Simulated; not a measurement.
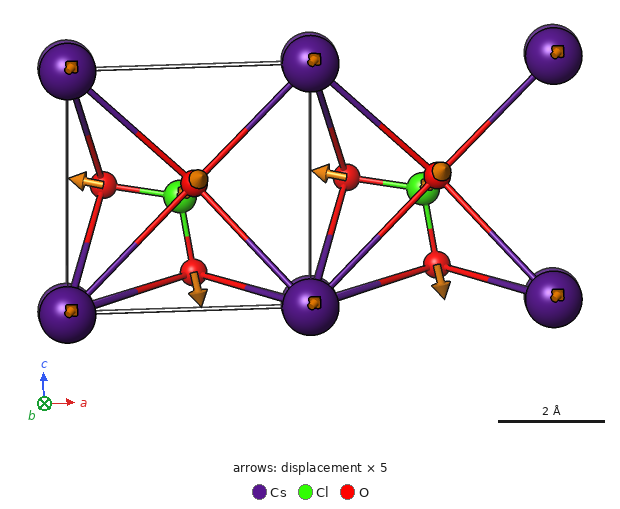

This is a relaxation of crystalline CsClO3 (set up in R3m). The starting structure is drawn; orange arrows show the displacements (the part carried along by the change of the cell is left out), magnified 5 times.

Style: ball-and-stick. Shown: the cell of the calculation, repeated 2 × 1 × 1 with one cell outlined, from a free direction.

The run lets cell and atoms move.

Method: Kohn-Sham DFT of a periodic cell, PBE, built-in PAW.

Input file:
```yaml
crystal:
  lattice:
    - [3.212, 1.8544490646, 2.7513333333]
    - [-3.212, 1.8544490646, 2.7513333333]
    - [0.0, -3.7088981293, 2.7513333333]
  atoms:
    - { symbol: Cs, position: [0.0, 0.0, 0.0] }
    - { symbol: Cl, position: [0.4652, 0.4652, 0.4652] }
    - { symbol: O, position: [0.1505, 0.5216, 0.5216] }
    - { symbol: O, position: [0.5216, 0.5216, 0.1505] }
    - { symbol: O, position: [0.5216, 0.1505, 0.5216] }
hamiltonian:
  xc: pbe
  pseudopotentials: { kind: paw }
kpoints:
  mp_grid: { grid: [5, 5, 5] }
scf:
  occupations: { method: fermi_dirac, width: 0.05 }
output:
  forces: true
  stress: true
  eigenvalues: true
relax:
  f_tol: 0.01
  max_steps: 40
  cell: { stress_tol: 0.05, p_target: 20.0 }
```

Command:
```bash
dft run input.yaml --threads 2 --pin off --max-ram 5632MiB --backend cpu --events-out ev --progress --plain --runs-dir out
```

**Atoms of which element are displaced furthest, and by how much?**

Oxygen: up to 0.14 Å, against 0.07 Å for caesium.

**What happened in the run?**

The energy rises by 1.383 eV per cell of the calculation in 8 accepted moves (11 points after the start). With the target pressure of 20 GPa, the enthalpy E + pV changes by −2.274 eV per cell of the calculation. The largest force component goes from 1.4 to 0.0066 eV/Å. Pressure: 4.08 GPa at the start and 19.98 GPa at the end. The line search rejected the trial step at point 4 of the run, counted from 0. The SCF was repeated twice at an unchanged geometry on a basis and grid sized afresh for the cell, which shifted the energy by 17.4 meV per cell of the calculation at most. The largest moves relative to the cell, 0.14 Å, are those of O atoms. Largest moves by element: O 0.14 Å, Cs 0.07 Å, Cl 0.06 Å. The drawn cell changes as follows: a = b = c 4.618 → 4.102 Å (−11.2 %), α 88.1° → 90.1°, β 88.1° → 90.1°, γ 88.1° → 90.1°; the volume changes by −29.8 %. Among the contacts that change: Cl–Cs 3.840 → 3.296 Å, Cs–O 3.561 → 3.039 Å, Cs–O 3.219 → 2.826 Å, Cs–O 3.291 → 2.937 Å. Bond angles that change, for instance: Cs–O–Cs 154.9° → 162.3°, Cs–O–Cs 156.3° → 162.7°, Cs–O–Cl 101.3° → 98.0°. The space group stays R3m (No. 160). Cost: 34 s on 2 threads of Arm Neoverse V1 (shared host), peak memory 0.41 GiB.
